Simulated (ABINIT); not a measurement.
**Run report: VO2, single-point calculation (part 2 of 2)**

Continued. System: VO2 (C2/m, 3 atoms in the cell). Method: Kohn-Sham DFT of a periodic cell, PBE, JTH PAW PBE v2.0, spin-polarised (ABINIT 10.8.3); cutoff 625.86 eV, 10×10×6 k-mesh, fermi-dirac of 0.05 eV, collinear spins. The structure derives from a Materials Project entry.

Geometry of the input (Å; fractional positions):
```
2.5121  -1.5336  0.0000
2.5121  1.5336  0.0000
-1.5529  0.0000  4.8032
V  0.0000  0.0000  0.0000
O  0.2617  0.2617  0.7989
O  0.7383  0.7383  0.2011
```

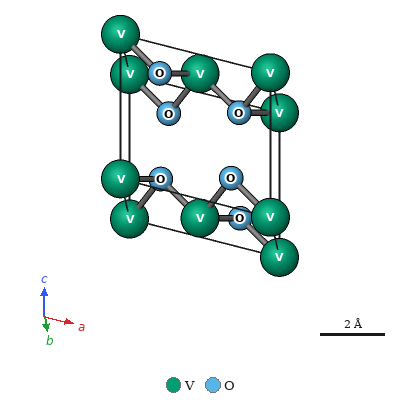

Fig. 1: The input geometry (ball-and-stick view of the cell 2 times as large as that of the calculation, set on its symmetry axes, seen at an oblique angle). An atom can appear more than once, as a periodic image.

The program's output, continued:
```
           xangst      0.0000000000E+00  0.0000000000E+00  0.0000000000E+00
                       7.4025095290E-02 -1.8630738876E-17  3.8373957127E+00
                       3.3972169047E+00  1.1573836784E-16  9.6583328732E-01
            xcart      0.0000000000E+00  0.0000000000E+00  0.0000000000E+00
                       1.3988715654E-01 -3.5206993999E-17  7.2516269337E+00
                       6.4198095402E+00  2.1871381748E-16  1.8251603963E+00
             xred      0.0000000000E+00  0.0000000000E+00  0.0000000000E+00
                       2.6167100000E-01  2.6167100000E-01  7.9892000000E-01
                       7.3832900000E-01  7.3832900000E-01  2.0108000000E-01
            znucl       23.00000    8.00000

================================================================================

 chkinp: Checking input parameters for consistency.

================================================================================
== DATASET  1 ==================================================================

--- !DatasetInfo
iteration_state: {dtset: 1, }
dimensions: {natom: 3, nkpt: 172, mband: 17, nsppol: 2, nspinor: 1, nspden: 2, mpw: 1333, }
cutoff_energies: {ecut:  23.0, pawecutdg:  45.0, }
electrons: {nelect:   2.50000000E+01, charge:   0.00000000E+00, occopt:   3.00000000E+00, tsmear:   1.83746611E-03, }
meta: {optdriver: 0, ionmov: 0, optcell: 0, iscf: 17, paral_kgb: 0, }
...

 Exchange-correlation functional for the present dataset will be:
  GGA: Perdew-Burke-Ernzerhof functional - ixc=11
  J.P.Perdew, K.Burke, M.Ernzerhof, PRL 77, 3865 (1996)

 Real(R)+Recip(G) space primitive vectors, cartesian coordinates (Bohr,Bohr^-1):
 R(1)=  4.7471338 -2.8980783  0.0000000  G(1)=  0.1053267 -0.1725281  0.0340527
 R(2)=  4.7471338  2.8980783  0.0000000  G(2)=  0.1053267  0.1725281  0.0340527
 R(3)= -2.9345708  0.0000000  9.0767873  G(3)=  0.0000000  0.0000000  0.1101711
 Unit cell volume ucvol=  2.4974899E+02 bohr^3
 Angles (23,13,12)=  1.05222317E+02  1.05222317E+02  6.28073068E+01 degrees

 Coarse grid specifications (used for wave-functions):

 getcut: wavevector=  0.0000  0.0000  0.0000  ngfft=  24  24  45
         ecut(hartree)=     23.000   => boxcut(ratio)=   2.00099

 Fine grid specifications (used for densities):

 getcut: wavevector=  0.0000  0.0000  0.0000  ngfft=  36  36  60
         ecut(hartree)=     45.000   => boxcut(ratio)=   2.08371

--- Pseudopotential description ------------------------------------------------
- pspini: atom type   1  psp file is ./V.GGA_PBE-JTH.xml
 Pseudopotential format is: paw10
 basis_size (lnmax)=  6 (lmn_size= 18), orbitals=   0   0   1   1   2   2
 Spheres core radius: rc_sph= 2.21062609
 Shapefunction is BESSEL type: shapef(r,l)=aa(1,l)*jl(q(1,l)*r)+aa(2,l)*jl(q(2,l)*r)
 Radius for shape functions =  2.01138968
 Compensation charge density is not taken into account in XC energy/potential

- pspini: atom type   2  psp file is ./O.GGA_PBE-JTH.xml
 Pseudopotential format is: paw10
 basis_size (lnmax)=  4 (lmn_size=  8), orbitals=   0   0   1   1
 Spheres core radius: rc_sph= 1.41465230
 Shapefunction is SIN type: shapef(r)=[sin(pi*r/rshp)/(pi*r/rshp)]**2
 Radius for shape functions =  1.20231231
 Compensation charge density is not taken into account in XC energy/potential

   7.85589692E+02                                ecore*ucvol(ha*bohr**3)
--------------------------------------------------------------------------------

================================================================================

--- !BeginCycle
iteration_state: {dtset: 1, }
solver: {iscf: 17, nstep: 100, nline: 4, wfoptalg: 10, }
tolerances: {tolvrs: 1.00E-09, }
...

     iter   Etot(hartree)      deltaE(h)  residm     nres2   difmagsph maxmagsph
 ETOT  1  -104.23860748512    -1.042E+02 1.383E+00 1.021E+02 8.876E-01 8.876E-01
 ETOT  2  -104.90194516044    -6.633E-01 1.087E-01 9.435E+02 2.420E-01 6.456E-01
 ETOT  3  -104.44353007840     4.584E-01 1.442E-01 1.980E+01 3.037E-01 9.493E-01
 ETOT  4  -104.46527165157    -2.174E-02 1.051E-02 1.541E+01 1.189E-02 9.612E-01
 ETOT  5  -104.45303467183     1.224E-02 1.847E-03 1.416E+00 2.504E-02 9.863E-01
 ETOT  6  -104.45362348015    -5.888E-04 2.516E-04 1.517E-01 1.566E-02 1.002E+00
 ETOT  7  -104.45425643809    -6.330E-04 1.623E-04 1.945E-02 8.166E-03 1.010E+00
 ETOT  8  -104.45437658560    -1.201E-04 1.197E-05 2.580E-02 1.347E-03 1.011E+00
 ETOT  9  -104.45436959169     6.994E-06 3.361E-06 3.832E-03 2.512E-03 1.009E+00
 ETOT 10  -104.45437286078    -3.269E-06 4.256E-07 6.744E-04 1.370E-03 1.008E+00
 ETOT 11  -104.45437623390    -3.373E-06 4.953E-07 4.196E-04 2.296E-03 1.005E+00
 ETOT 12  -104.45437752061    -1.287E-06 1.747E-07 4.220E-05 9.077E-04 1.004E+00
 ETOT 13  -104.45437779943    -2.788E-07 1.626E-08 2.235E-06 5.516E-04 1.004E+00
 ETOT 14  -104.45437782711    -2.768E-08 2.470E-09 1.405E-06 1.381E-04 1.004E+00
 ETOT 15  -104.45437782805    -9.401E-10 4.514E-10 1.638E-07 3.916E-05 1.004E+00
 ETOT 16  -104.45437782847    -4.168E-10 4.766E-11 2.174E-08 2.903E-05 1.004E+00
 ETOT 17  -104.45437782851    -4.397E-11 1.115E-11 2.442E-09 1.815E-06 1.004E+00
 ETOT 18  -104.45437782852    -1.033E-11 8.117E-13 2.135E-09 4.213E-06 1.004E+00
 ETOT 19  -104.45437782852     9.948E-13 9.978E-14 1.134E-10 8.850E-07 1.004E+00

 At SCF step   19       nres2   =  1.13E-10 < tolvrs=  1.00E-09 =>converged.

 Cartesian components of stress tensor (hartree/bohr^3)
  sigma(1 1)=  2.09182759E-04  sigma(3 2)=  0.00000000E+00
  sigma(2 2)=  3.50050287E-04  sigma(3 1)=  6.86365911E-05
  sigma(3 3)=  8.56366116E-05  sigma(2 1)=  0.00000000E+00

--- !ResultsGS
iteration_state: {dtset: 1, }
comment   : Summary of ground state results
lattice_vectors:
- [  4.7471338,  -2.8980783,   0.0000000, ]
- [  4.7471338,   2.8980783,   0.0000000, ]
- [ -2.9345708,   0.0000000,   9.0767873, ]
lattice_lengths: [   5.56185,    5.56185,    9.53938, ]
lattice_angles: [105.222, 105.222,  62.807, ] # degrees, (23, 13, 12)
lattice_volume:   2.4974899E+02
convergence: {deltae:  9.948E-13, res2:  1.134E-10, residm:  9.978E-14, diffor: null, }
etotal    :  -1.04454378E+02
entropy   :   0.00000000E+00
fermie    :   1.52426024E-01
cartesian_stress_tensor: # hartree/bohr^3
- [  2.09182759E-04,   0.00000000E+00,   6.86365911E-05, ]
- [  0.00000000E+00,   3.50050287E-04,   0.00000000E+00, ]
- [  6.86365911E-05,   0.00000000E+00,   8.56366116E-05, ]
pressure_GPa:  -6.3242E+00
xred      :
- [  0.0000E+00,   0.0000E+00,   0.0000E+00,  V]
- [  2.6167E-01,   2.6167E-01,   7.9892E-01,  O]
- [  7.3833E-01,   7.3833E-01,   2.0108E-01,  O]
cartesian_forces: # hartree/bohr
- [ -0.00000000E+00,  -0.00000000E+00,  -0.00000000E+00, ]
- [  4.75518514E-03,   1.45999689E-19,   7.54996877E-03, ]
- [ -4.75518514E-03,  -1.45999689E-19,  -7.54996877E-03, ]
force_length_stats: {min:   0.00000000E+00, max:   8.92265735E-03, mean:   5.94843823E-03, }
...

 Integrated electronic and magnetization densities in atomic spheres:
 ------------------------------------------------------------------------------------------------------------
 Radius=ratsph(iatom), smearing ratsm=  0.0000. Diff(up-dn)=approximate z local magnetic moment.
    Atom    Radius    up_density   dn_density  Total(up+dn)  Diff(up-dn)
    1  V   2.21063     6.096289     5.092701     11.188990     1.003589
    2  O   1.41465     2.251129     2.291377      4.542506    -0.040247
    3  O   1.41465     2.251129     2.291377      4.542506    -0.040247
 ------------------------------------------------------------------------------------------------------------
  Sum:                10.598548     9.675454     20.274002     0.923094
 Total magnetization (from the atomic spheres):                0.923094
 Total magnetization (exact up - dn):                          0.999990

================================================================================

 ----iterations are completed or convergence reached----

 Mean square residual over all n,k,spin=   22.250E-15; max=  99.784E-15
 reduced coordinates (array xred) for    3 atoms
       0.000000000000      0.000000000000      0.000000000000
       0.261671000000      0.261671000000      0.798920000000
       0.738329000000      0.738329000000      0.201080000000
 rms dE/dt=  2.9805E-02; max dE/dt=  5.4575E-02; dE/dt below (all hartree)
    1       0.000000000000      0.000000000000      0.000000000000
    2      -0.022573499915     -0.022573499915     -0.054575033297
    3       0.022573499915      0.022573499915      0.054575033297

 cartesian coordinates (angstrom) at end:
    1      0.00000000000000     0.00000000000000     0.00000000000000
    2      0.07402509529000    -0.00000000000000     3.83739571268000
    3      3.39721690471000     0.00000000000000     0.96583328732000

 cartesian forces (hartree/bohr) at end:
    1     -0.00000000000000    -0.00000000000000    -0.00000000000000
    2      0.00475518514271     0.00000000000000     0.00754996876786
    3     -0.00475518514271    -0.00000000000000    -0.00754996876786
 frms,max,avg= 4.2061810E-03 7.5499688E-03   0.000E+00  0.000E+00  0.000E+00 h/b

 cartesian forces (eV/Angstrom) at end:
    1     -0.00000000000000    -0.00000000000000    -0.00000000000000
    2      0.24452145143646     0.00000000000000     0.38823500368853
    3     -0.24452145143646    -0.00000000000000    -0.38823500368853
 frms,max,avg= 2.1629052E-01 3.8823500E-01   0.000E+00  0.000E+00  0.000E+00 e/A
 length scales=  1.000000000000  1.000000000000  1.000000000000 bohr
              =  0.529177210544  0.529177210544  0.529177210544 angstroms
 Fermi (or HOMO) energy (eV) =   4.14772   Average Vxc (eV)=  -9.91634
 Eigenvalues (   eV  ) for nkpt= 172  k points, SPIN UP:
 kpt#   1, nband= 17, wtk=  0.00167, kpt=  0.0000  0.0000  0.0000 (reduced coord)
 -61.94741  -35.76509  -35.61034  -35.59490  -15.44783  -13.54420   -1.94617   -1.61405
  -1.60351    1.96692    2.05883    2.15614    3.47073    3.60118    5.24609    7.64878
   7.97584
 prteigrs : prtvol=0 or 1, do not print more k-points.

 Eigenvalues (   eV  ) for nkpt= 172  k points, SPIN DOWN:
 kpt#   1, nband= 17, wtk=  0.00167, kpt=  0.0000  0.0000  0.0000 (reduced coord)
 -60.85505  -34.98816  -34.43669  -34.30725  -15.47407  -13.60168   -1.74234   -1.46252
  -1.38021    1.88949    1.99514    2.08857    4.52761    4.79937    6.42649    7.99843
   8.45151
 prteigrs : prtvol=0 or 1, do not print more k-points.

--- !EnergyTerms
iteration_state     : {dtset: 1, }
comment             : Components of total free energy in Hartree
kinetic             :  2.48787914825246E+01
hartree             :  3.73639200103553E+01
xc                  : -9.71322387772402E+00
Ewald energy        : -5.88207378858108E+01
psp_core            :  3.14551698370498E+00
local_psp           : -1.06076640607360E+02
PAW spherical_terms :  4.76858831667364E+00
internal            : -1.04453785577636E+02
'-kT*entropy'       : -5.92887985452374E-04
total_energy        : -1.04454378465621E+02
total_energy_eV     : -2.84234843751190E+03
...

--- !EnergyTermsDC
iteration_state     : {dtset: 1, }
comment             : '"Double-counting" decomposition of free energy'
band_energy         : -1.42778780907942E+01
Ewald energy        : -5.88207378858108E+01
psp_core            :  3.14551698370498E+00
xc_dc               : -3.46279837730776E+01
PAW spherical_terms :  1.27297825442174E-01
internal            : -1.04453784940535E+02
'-kT*entropy'       : -5.92887985452374E-04
total_energy_dc     : -1.04454377828521E+02
total_energy_dc_eV  : -2.84234842017552E+03
...

--- !EnergyTermsWithPAWCore
iteration_state     : {dtset: 1, }
comment             : 'Components of total free energy, including PAW core contributions'
Total energy        : -1.09991830807589E+03
Total energy DC     : -1.09991830743879E+03
Total energy (eV)   : -2.99303019200790E+04
Total energy DC (eV): -2.99303019027426E+04
...

 Cartesian components of stress tensor (hartree/bohr^3)
  sigma(1 1)=  2.09182759E-04  sigma(3 2)=  0.00000000E+00
  sigma(2 2)=  3.50050287E-04  sigma(3 1)=  6.86365911E-05
  sigma(3 3)=  8.56366116E-05  sigma(2 1)=  0.00000000E+00

-Cartesian components of stress tensor (GPa)         [Pressure= -6.3242E+00 GPa]
- sigma(1 1)=  6.15436924E+00  sigma(3 2)=  0.00000000E+00
- sigma(2 2)=  1.02988350E+01  sigma(3 1)=  2.01935823E+00
- sigma(3 3)=  2.51951610E+00  sigma(2 1)=  0.00000000E+00

== END DATASET(S) ==============================================================
================================================================================

 -outvars: echo values of variables after computation  --------
            acell      1.0000000000E+00  1.0000000000E+00  1.0000000000E+00 Bohr
           etotal     -1.0445437783E+02
            fcart     -0.0000000000E+00 -0.0000000000E+00 -0.0000000000E+00
                       4.7551851427E-03  1.4599968905E-19  7.5499687679E-03
                      -4.7551851427E-03 -1.4599968905E-19 -7.5499687679E-03
            rprim      4.7471337577E+00 -2.8980783175E+00  0.0000000000E+00
                       4.7471337577E+00  2.8980783175E+00  0.0000000000E+00
                      -2.9345708187E+00  0.0000000000E+00  9.0767873300E+00
           strten      2.0918275875E-04  3.5005028736E-04  8.5636611593E-05
                       0.0000000000E+00  6.8636591146E-05  0.0000000000E+00
           xangst      0.0000000000E+00  0.0000000000E+00  0.0000000000E+00
                       7.4025095290E-02 -1.8630738876E-17  3.8373957127E+00
                       3.3972169047E+00  1.1573836784E-16  9.6583328732E-01
             xred      0.0000000000E+00  0.0000000000E+00  0.0000000000E+00
                       2.6167100000E-01  2.6167100000E-01  7.9892000000E-01
                       7.3832900000E-01  7.3832900000E-01  2.0108000000E-01
 Calculation completed.
```

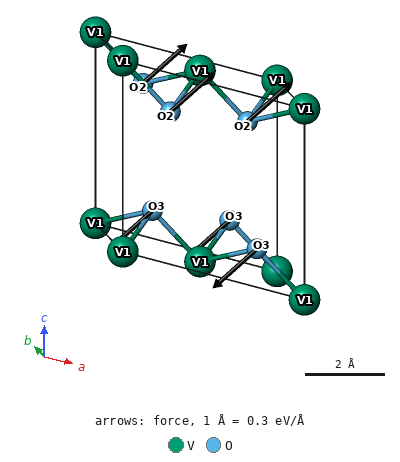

Fig. 2: Forces on the atoms as black arrows (ball-and-stick view of the cell 2 times as large as that of the calculation, set on its symmetry axes, seen slightly off an axis; atoms are numbered from 1 in the order of the input). The largest act on O2, O3 (0.46 eV/Å). The geometry is not a stationary point of this energy.

Key numbers:

| quantity | value |
| --- | --- |
| outcome | converged |
| space group (tolerance 0.01 Å) | C2/m (12) |
| electrons treated | 25 |
| free energy | −2842.3484 eV |
| Fermi energy | 4.148 eV |
| gap on the k-point mesh | none (metallic) |
| net moment of the cell | 1.00 μB |
| pressure | −6.32 GPa |
| largest force (length of the vector) | 0.459 eV/Å |
| hardware | 1 thread of Arm Neoverse V2, 24 GiB of memory available, shared host |
